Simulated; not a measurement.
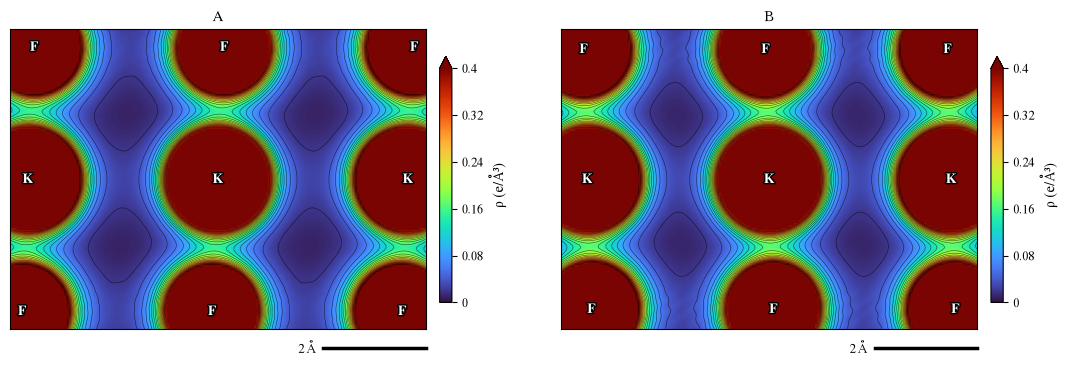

KF. The valence pseudo-density of two cells that differ in size and shape, on the (11̄0) plane of each (indices in the axes of the calculation cell), at one length scale and on one colour scale: A has 17.2 Å³ an atom and B 16.4.

Level of theory: DFT LDA, scalar-relativistic, plane waves, PAW.

The larger cell:

```xyz
2
Lattice="0.0835 2.6241 2.6241 2.6241 0.0835 2.6241 2.6241 2.6241 0.0835" Properties=species:S:1:pos:R:3 pbc="T T T"
K     0.0000    0.0000    0.0000
F     2.6659    2.6659    2.6659
```

The smaller cell: a = 3.554 Å, b = 3.554 Å, c = 3.554 Å, α = 61.42°, β = 61.42°, γ = 61.42°.

What changes from the larger cell to the smaller?

Answer. From the larger cell to the smaller, the shortest K–F contact goes from 2.58 to 2.54 Å, and the density at its midpoint from 0.16 to 0.17 e/Å³; the pressure goes from −0.1 to 2.4 GPa; the Kohn–Sham gap goes from 6.3 eV to 6.6 eV.

Time and hardware: of two timed runs behind this (LDA single point; inputs of 2 atoms), the shorter took 2 s of wall time and the longer 2.1 s, on one thread of Arm Neoverse V2. The hosts were shared with other jobs. The program was a development build.
